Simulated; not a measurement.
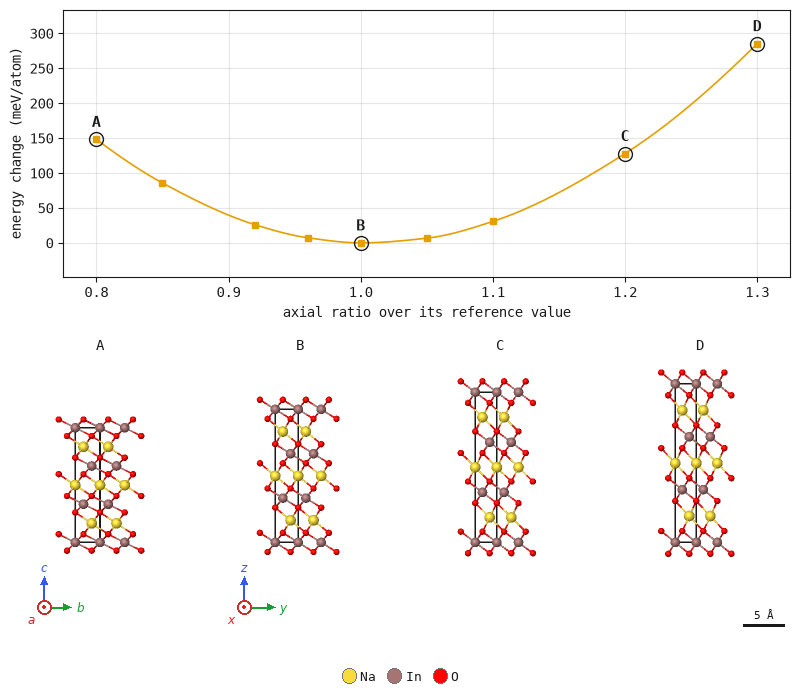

A crystal of NaInO2 (R-3m): the ratio of the cell's length along z to its lengths across, counted as 1 for the reference, is changed at fixed volume (a c/a path), with the atoms kept at their fractional coordinates. x, y and z are the Cartesian axes of the input. The lettered frames are marked on the plot. A ball-and-stick model of the conventional cell (3 times the calculation's cell), repeated 2 × 2 × 1 with one cell outlined, seen along the a axis. Lengths and directions refer to the drawn axes.

Method: DFT PBEsol, scalar-relativistic, plane waves, PAW. Set-up: plane-wave cutoff 420 eV; k-point mesh 12 × 12 × 12; occupations gaussian; smearing width 0.05 eV; no spin polarisation. Energies (free energies at the smearing named) are counted from the cell as listed in its source, which wasn't relaxed.

**Describe the profile.**

Of the computed points the lowest is at the relative ratio 1.00, 0.0 meV/atom. At the ends of the scan the energy is 148.2 meV/atom (0.80) and 285.4 meV/atom (1.30). The distortion keeps the space group R-3m. At the relative ratio 1.30 the cell of the drawing goes a 3.246 → 2.974 Å, b 3.246 → 2.974 Å, c 16.278 → 19.390 Å.

The computed points:

| axial ratio over its reference value | energy change (meV/atom) |
| --- | --- |
| 0.80 | 148.2 |
| 0.85 | 85.8 |
| 0.92 | 26.1 |
| 0.96 | 7.3 |
| 1.00 | 0.0 |
| 1.05 | 6.8 |
| 1.10 | 30.8 |
| 1.20 | 127.9 |
| 1.30 | 285.4 |

Cost: 9 of the runs behind this (PBEsol single point; inputs of 4 atoms) took 3.2 to 3.5 s of wall time each (median 3.3 s), on one thread (processor not recorded). The program was a development build.
